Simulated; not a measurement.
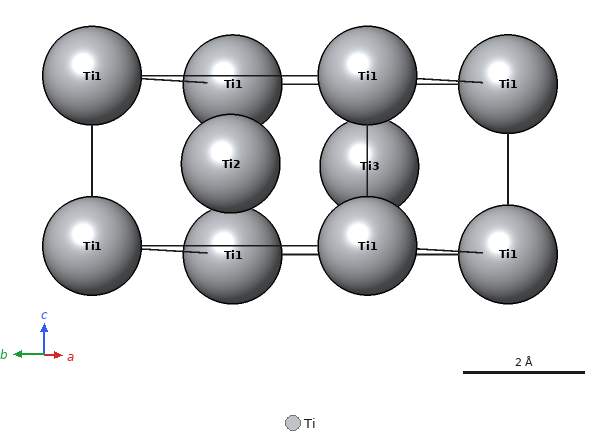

**Figure 1.** The structure as given in the input (spheres-only view of the cell of the calculation, seen at an oblique angle; atoms are numbered from 1 in the order of the input).

# From Ti to Si

System: Ti (P6/mmm, 3 atoms in the cell).
Method of run A: DFT PBE, scalar-relativistic, plane waves, PAW, no spin polarisation.
System of run B: Si (P6/mmm, 3 atoms in the cell).

On run A: The structure derives from a Materials Project entry. On run B: The structure was made by swapping elements on the sites of another compound; it need not be a known phase. It belongs to a series of runs on one base structure; here: Ti -> Si on all its sites. Text and figures count atoms from 1; the logs count them from 0 in places.

## Input, run A
```yaml
crystal:
  lattice:
    - [4.5673748306, 0.0, 0.0]
    - [-2.2836874153, 3.9554626319, 0.0]
    - [0.0, 0.0, 2.82624427]
  atoms:
    - { symbol: Ti, position: [0.0, 0.0, 0.0] }
    - { symbol: Ti, position: [0.33333333, 0.66666667, 0.5] }
    - { symbol: Ti, position: [0.66666667, 0.33333333, 0.5] }
basis:
  ecutwfc: 420
kpoints:
  mp_grid: { grid: [6, 6, 6] }
hamiltonian:
  xc: pbe
scf:
  occupations: { method: gaussian, width: 0.1 }
output:
  forces: true
  stress: true
  eigenvalues: true
```

Command:
```bash
dft run input.yaml --threads 1 --pin off --max-ram 2560MiB --backend cpu --events-out ev --progress --plain --runs-dir out
```

Hardware: 1 thread of Intel Xeon (Granite Rapids), 128 GiB of memory available, shared host.

## Output, shortened to warnings, some set-up lines, iterations and results (run A)
```
Basis set: ecut = 420 eV, 975 PW (Γ), exchange–correlation on 64×64×40 points (8 copies of the dense FFT grid, shifted against one another)
Symmetry: 24 space group operations
k-points: 28 of 216
Initial density: superposition of atomic densities (neutral atoms: chi_scale 0, normalization atom), corrected by the library's trained network
[...]
SCF iter   1: F=—  HF=-7499.037805 eV  |F-HF|=—  |Δ(HF+E_count)|=         —  Δρ=1.09e-2  dr2=8.11e-2  ethr=1.77e-3  ⟨swp⟩=4.0  Hψ=2089  notcnv=0
SCF iter   2: F=—  HF=-7499.029204 eV  |F-HF|=—  |Δ(HF+E_count)|=   8.60e-3  Δρ=6.65e-3  dr2=3.56e-2  ethr=2.25e-4  ⟨swp⟩=1.1  Hψ=845  notcnv=0
SCF iter   3: F=—  HF=-7499.025021 eV  |F-HF|=—  |Δ(HF+E_count)|=   4.18e-3  Δρ=7.73e-4  dr2=5.63e-4  ethr=9.90e-5  ⟨swp⟩=2.0  Hψ=793  notcnv=0
SCF iter   4: F=—  HF=-7499.025017 eV  |F-HF|=—  |Δ(HF+E_count)|=   4.91e-6  Δρ=2.58e-4  dr2=6.12e-5  ethr=1.56e-6  ⟨swp⟩=2.1  Hψ=799  notcnv=0
SCF iter   5: F=—  HF=-7499.024951 eV  |F-HF|=—  |Δ(HF+E_count)|=   6.54e-5  Δρ=7.30e-5  dr2=2.93e-6  ethr=1.70e-7  ⟨swp⟩=1.8  Hψ=678  notcnv=0
SCF iter   6: F=—  HF=-7499.024951 eV  |F-HF|=—  |Δ(HF+E_count)|=   2.05e-7  Δρ=1.67e-5  dr2=2.39e-7  ethr=8.14e-9  ⟨swp⟩=2.1  Hψ=824  notcnv=0
SCF iter   7: F=-7499.024951 eV  HF=-7499.024951 eV  |F-HF|=1.11e-9  |Δ(HF+E_count)|=   1.62e-8  Δρ=2.00e-6  dr2=2.14e-9  ethr=2.78e-10  ⟨swp⟩=4.0  Hψ=1883  notcnv=0
SCF 1 converged in 7 iterations: F = -7499.024951 eV  dr2 = 2.14e-9
SCF converged after 7 iterations
Free energy (F): -7499.024951 eV
Harris-Foulkes:  -7499.024951 eV  (|F-HF|=1.11e-9)
Internal energy: -7499.010717 eV  (E = F + TS)
E sigma→0 (E₀):  -7499.017834 eV
Entropy (-TS):   -0.014234 eV (-4.745 meV/atom)
Fermi energy:    13.556427 eV
--- Per-component energies (eV) ---
  E_band       = -462.239219
  E_kinetic    = 818.395921
  E_local      = -2414.089183  (includes V_loc(G=0)·N_el)
  E_nonlocal   = 24.384098
  E_hartree    = 994.304224
  E_xc         = -292.863211
  E_vxc        = -366.444271  (∫ρ·V_xc dr)
  E_paw        = -3143.030887  (= ΣΔE_a)
  E_vpaw       = -513.093244  (= ΣTr[D̂ρ^β])
  E_aug_tail   = 0.000367  (compensation charges beyond the density's cutoff)
  E_ewald      = -3486.112046
  E_smearing   = -0.014234  (= −TS)
  E_closure    = 0.000000  (closes the sum)
  Σ components = -7499.024951   (vs F -7499.024951, Δ=0.00e0)
--- Forces (eV/Å), atoms counted from 1 ---
  atom   1  Ti     0.00000000     0.00000000     0.00000000
  atom   2  Ti     0.00000000     0.00000000     0.00000000
  atom   3  Ti    -0.00000000    -0.00000000     0.00000000
  max |Σ_I F_I| component: 1.05e-30 eV/Å
--- Stress (GPa, compression-positive) ---
        1.003005      -0.000000       0.000000
       -0.000000       1.003005       0.000000
        0.000000       0.000000       0.861793
  P = ⅓ Tr σ = 0.9559 GPa (9.559 kbar)
```

The input of run B differs as follows (lines with − go, lines with + come):
```diff
-    - [4.5673748306, 0.0, 0.0]
-    - [-2.2836874153, 3.9554626319, 0.0]
-    - [0.0, 0.0, 2.82624427]
+    - [3.5802656344, 0.0, 0.0]
+    - [-1.7901328172, 3.1006009917, 0.0]
+    - [0.0, 0.0, 2.2141827761]
-    - { symbol: Ti, position: [0.0, 0.0, 0.0] }
-    - { symbol: Ti, position: [0.33333333, 0.66666667, 0.5] }
-    - { symbol: Ti, position: [0.66666667, 0.33333333, 0.5] }
+    - { symbol: Si, position: [0.0, 0.0, 0.0] }
+    - { symbol: Si, position: [0.3333333333, 0.6666666667, 0.5] }
+    - { symbol: Si, position: [0.6666666667, 0.3333333333, 0.5] }
-  mp_grid: { grid: [6, 6, 6] }
+  mp_grid: { grid: [6, 6, 8] }
```

How does run B compare with run A?

The total energies belong to different systems, so their difference says nothing on which is more stable or more accurate. The pressure goes from 0.96 to 190.02 GPa. The volume per atom goes from 17.02 to 8.19 Å³. The SCF takes 6 iterations against 7. The irreducible k-points go from 28 to 35. The plane waves at Γ go from 975 to 481.

## Output, shortened to warnings, some set-up lines, iterations and results (run B)
```
Basis set: ecut = 420 eV, 481 PW (Γ), exchange–correlation on 48×48×30 points (8 copies of the dense FFT grid, shifted against one another)
Symmetry: 24 space group operations
k-points: 35 of 288
Initial density: superposition of atomic densities (neutral atoms: chi_scale 0, normalization atom), corrected by the library's trained network
[...]
SCF iter   1: F=—  HF=-1898.960034 eV  |F-HF|=—  |Δ(HF+E_count)|=         —  Δρ=1.26e-2  dr2=3.49e-2  ethr=1.77e-3  ⟨swp⟩=6.7  Hψ=2833  notcnv=0
SCF iter   2: F=—  HF=-1898.948642 eV  |F-HF|=—  |Δ(HF+E_count)|=   1.14e-2  Δρ=5.00e-3  dr2=4.12e-3  ethr=2.90e-4  ⟨swp⟩=1.3  Hψ=645  notcnv=0
SCF iter   3: F=—  HF=-1898.947340 eV  |F-HF|=—  |Δ(HF+E_count)|=   1.30e-3  Δρ=1.23e-3  dr2=3.43e-4  ethr=3.43e-5  ⟨swp⟩=2.1  Hψ=528  notcnv=0
SCF iter   4: F=—  HF=-1898.947229 eV  |F-HF|=—  |Δ(HF+E_count)|=   1.11e-4  Δρ=1.85e-4  dr2=3.91e-6  ethr=2.86e-6  ⟨swp⟩=2.5  Hψ=536  notcnv=0
SCF iter   5: F=—  HF=-1898.947161 eV  |F-HF|=—  |Δ(HF+E_count)|=   6.78e-5  Δρ=2.13e-5  dr2=4.48e-8  ethr=3.26e-8  ⟨swp⟩=2.1  Hψ=553  notcnv=0
SCF iter   6: F=-1898.947161 eV  HF=-1898.947161 eV  |F-HF|=2.00e-10  |Δ(HF+E_count)|=   1.14e-8  Δρ=2.34e-6  dr2=4.65e-10  ethr=3.74e-10  ⟨swp⟩=3.2  Hψ=1475  notcnv=0
SCF 1 converged in 6 iterations: F = -1898.947161 eV  dr2 = 4.65e-10
SCF converged after 6 iterations
Free energy (F): -1898.947161 eV
Harris-Foulkes:  -1898.947161 eV  (|F-HF|=2.00e-10)
Internal energy: -1898.944544 eV  (E = F + TS)
E sigma→0 (E₀):  -1898.945853 eV
Entropy (-TS):   -0.002617 eV (-0.872 meV/atom)
Fermi energy:    20.259093 eV
--- Per-component energies (eV) ---
  E_band       = 146.578375
  E_kinetic    = 174.672801
  E_local      = 59.909926  (includes V_loc(G=0)·N_el)
  E_nonlocal   = 86.768042
  E_hartree    = 1.042413
  E_xc         = -186.888832
  E_vxc        = -168.077249  (∫ρ·V_xc dr)
  E_paw        = -1540.212039  (= ΣΔE_a)
  E_vpaw       = -8.780011  (= ΣTr[D̂ρ^β])
  E_aug_tail   = 0.000019  (compensation charges beyond the density's cutoff)
  E_ewald      = -494.236873
  E_smearing   = -0.002617  (= −TS)
  E_closure    = 0.000000  (closes the sum)
  Σ components = -1898.947161   (vs F -1898.947161, Δ=0.00e0)
--- Forces (eV/Å), atoms counted from 1 ---
  atom   1  Si     0.00000000    -0.00000000     0.00000000
  atom   2  Si     0.00000000    -0.00000000     0.00000000
  atom   3  Si    -0.00000000     0.00000000     0.00000000
  max |Σ_I F_I| component: 9.25e-18 eV/Å
--- Stress (GPa, compression-positive) ---
      205.242748       0.000000       0.000000
       -0.000000     205.242748       0.000000
        0.000000       0.000000     159.583740
  P = ⅓ Tr σ = 190.0231 GPa (1900.231 kbar)
```

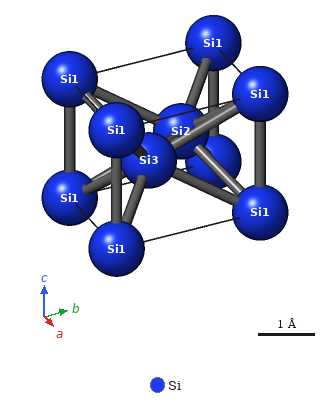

**Figure 2.** The input structure of run B (ball-and-stick view of the cell of the calculation, seen slightly off an axis; atoms are numbered from 1 in the order of the input).

## The two runs side by side

```csv
quantity,run A,run B
outcome,converged,converged
free energy per atom (eV),−2499.6750,−632.9824
"energy per atom, smearing taken to zero (eV)",−2499.6726,−632.9820
gap on the mesh (eV),0.00,0.00
pressure (GPa),0.96,190.02
volume per atom (Å³),17.02,8.19
largest force (eV/Å),0.000,0.000
SCF iterations,7,6
irreducible k-points,28,35
plane waves at Γ,975,481
```

For run B: The cell is under a pressure of 190 GPa at this level, so it is not at its volume of zero pressure.
